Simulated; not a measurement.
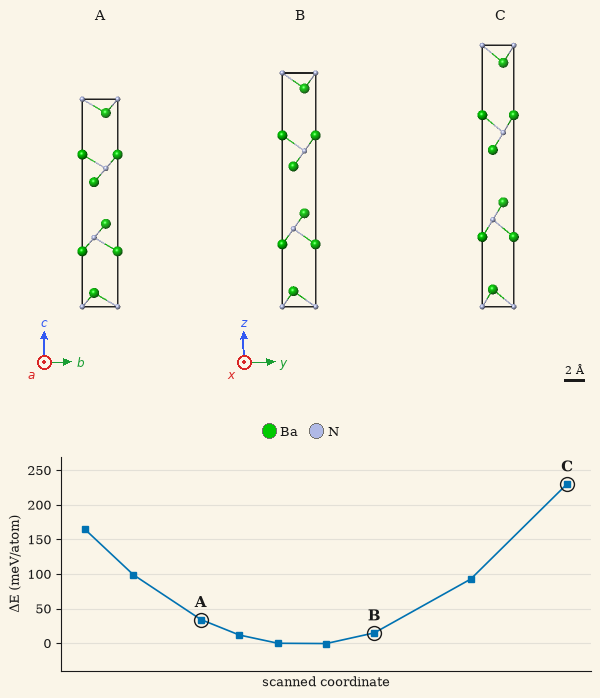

Frames of a one-coordinate scan of solid Ba₂N (R-3m). x, y and z are the Cartesian axes of the input. Style: ball-and-stick. Shown: the conventional cell (3 times the calculation's cell), along the a axis. Lengths and directions refer to the drawn axes.

The calculation used an electronic-structure code, DFT PBEsol, scalar-relativistic, plane waves, PAW. Settings: plane-wave cutoff 420 eV; k-point mesh 18 × 18 × 18; occupations gaussian; smearing width 0.15 eV; no spin polarisation. Energies (free energies at the smearing named) are counted from the cell as listed in its source, which wasn't relaxed.

Q: What is being scanned?

A: The ratio of the cell's length along z to its lengths across, counted as 1 for the reference, is changed at fixed volume (a c/a path), with the atoms kept at their fractional coordinates. In the frames the relative ratio is 0.92 (A), 1.10 (B), 1.30 (C). The lowest computed point lies at the relative ratio 1.05 (−0.4 meV/atom). The end points stand at 164.4 meV/atom (0.80) and 230.3 meV/atom (1.30). The unrelaxed reference is under a pressure of −0.7 GPa. The distortion keeps the space group R-3m. At the relative ratio 1.30 the cell of the drawing goes a 3.991 → 3.657 Å, b 3.991 → 3.657 Å, c 22.079 → 26.299 Å.

Cost: 9 of the runs behind this (PBEsol single point; inputs of 3 atoms) needed 56 to 79 s of wall time each (median 61 s), on one thread of Arm Neoverse V1. Launch command: `dft run input.yaml --threads 1 --pin off --max-ram 2560MiB --backend cpu --events-out ev --progress --plain --runs-dir out`. The hosts were shared with other jobs. The program was a development build.
